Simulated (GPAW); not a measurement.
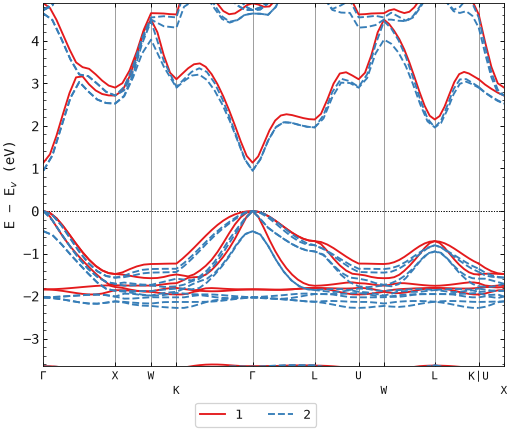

Band structures of zincblende CuI, space group F-43m (No. 216), 2 atoms in the primitive cell (cubic a = 6.063 Å), by two methods on the same cell. Each is counted from its own valence-band top.

Q: Which curve is which? The methods: PBE+SOC, PBE.

A: 1 is PBE; 2 is PBE+SOC. PBE gives a gap of 1.14 eV along the path and PBE+SOC gives a gap of 0.95 eV along the path. Spin-orbit coupling splits levels that are degenerate without it.

Settings. PBE: PAW data sets generated in the run's folder for this functional, no spin polarisation, no spin-orbit coupling, 6×6×6 k mesh, 600 eV cutoff, Fermi-Dirac smearing of 0.05 eV (GPAW 26.7.0). PBE+SOC: GPAW PAW data sets (gpaw-data 1.2.1), spin-orbit coupling, no magnetisation, 6×6×6 k mesh, 600 eV cutoff, Fermi-Dirac smearing of 0.05 eV (GPAW 26.7.0).

LDA, GGA and most meta-GGA functionals understate gaps. PBE+SOC: spin-orbit coupling was added after a scalar SCF, so levels and gaps hold it while energy, forces, pressure and moments don't. PBE+SOC: this program's spin-orbit splittings come out too wide for heavy elements.

Run times: of two timed runs behind this (PBE band structure; inputs of 2 atoms), the shorter took 25 s of wall time and the longer 41 s, on one thread of AMD EPYC 7R43 (Zen 3) or Arm Neoverse V2. The hosts were shared, so the times are rough.
